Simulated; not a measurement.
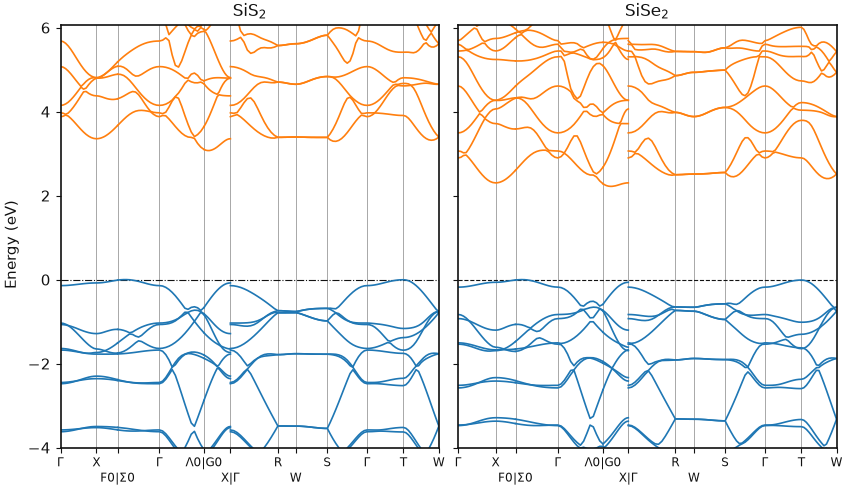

Band structures of two compounds with space group Ibam and 6 atoms in the cell that differ in one element, each in its own cell. Zero is the valence-band top, or the Fermi level for a metal. DFT PBE, scalar-relativistic, plane waves, PAW, no spin polarisation.

**What does putting Se in place of S do to the gap?**

Gaps along the path: SiS2 3.07 eV (indirect), at 32.5 Å³ per atom; SiSe2 2.22 eV (indirect), at 37.1 Å³ per atom. Going from S to the heavier Se narrows the gap by 0.85 eV.

Timing: of two timed runs behind this (PBE single point), the shorter needed 42 s of wall time and the longer 48 s, on 4 threads of AMD EPYC 7R43 (Zen 3) or Arm Neoverse V2. Shared hosts; development build.
